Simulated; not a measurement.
Given this structure:

```
Zr S
1.0
    15.68556    0.00000    0.00000
     0.00000    5.22852    0.00000
     0.00000    0.00000   19.84278
Zr S
18 18
Direct
  0.00000 0.00000 0.36310
  0.00000 0.50000 0.49422
  0.16667 0.00000 0.49422
  0.16667 0.50000 0.36310
  0.33333 0.00000 0.36310
  0.33333 0.50000 0.49422
  0.50000 0.00000 0.49422
  0.50000 0.50000 0.36310
  0.66667 0.00000 0.36310
  0.66667 0.50000 0.49422
  0.83333 0.00000 0.49422
  0.83333 0.50000 0.36310
  0.00000 0.00000 0.60917
  0.16667 0.50000 0.60917
  0.33333 0.00000 0.60917
  0.50000 0.50000 0.60917
  0.66667 0.00000 0.60917
  0.83333 0.50000 0.60917
  0.16667 0.00000 0.36310
  0.16667 0.50000 0.48736
  0.00000 0.00000 0.48736
  0.00000 0.50000 0.36310
  0.50000 0.00000 0.36310
  0.50000 0.50000 0.48736
  0.33333 0.00000 0.48736
  0.33333 0.50000 0.36310
  0.83333 0.00000 0.36310
  0.83333 0.50000 0.48736
  0.66667 0.00000 0.48736
  0.66667 0.50000 0.36310
  0.16667 0.00000 0.63690
  0.00000 0.50000 0.63690
  0.50000 0.00000 0.63690
  0.33333 0.50000 0.63690
  0.83333 0.00000 0.63690
  0.66667 0.50000 0.63690
```

Say what kind of structure these coordinates give.

Answer. The structure is one of ZrS. Atoms per cell: 36 (18 Zr, 18 S). Zr takes three kinds of site: six a cell with five S in a distorted square pyramidal arrangement at 2.47 to 2.61 Å; six a cell with six S in a distorted octahedral arrangement at 2.60 to 2.83 Å; six a cell with five S at 2.42 to 2.67 Å. S takes three kinds of site: six a cell with five Zr in a square pyramidal arrangement at 2.60 to 2.61 Å; six a cell with six Zr in a distorted octahedral arrangement at 2.42 to 2.62 Å; six a cell with five Zr at 2.67 to 2.83 Å. Not all metal-metal contacts are counted. The bonds build ZrS layers parallel to (001).

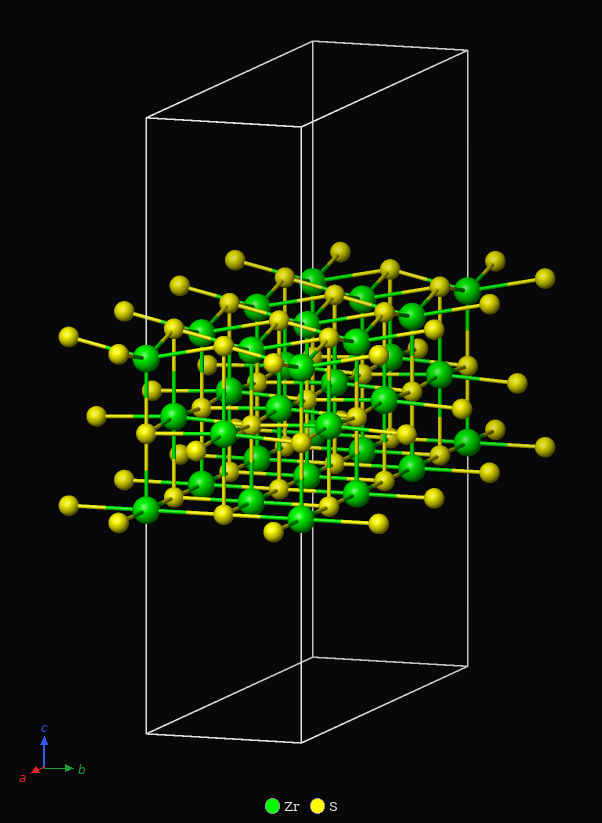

Ball-and-stick representation of a periodic structure, projected slightly off an axis. The frame is the simulation cell; atoms at its boundary are shown with their periodic copies. Some neighbours outside the box are added. Colours: zirconium green, sulfur yellow.

The structure comes from a structure as deposited in the Crystallography Open Database, from which, or from its relaxed cell, a slab was cut. The atomic positions were relaxed with DFT PBE, scalar-relativistic, plane waves, PAW, with some atoms or coordinates held.
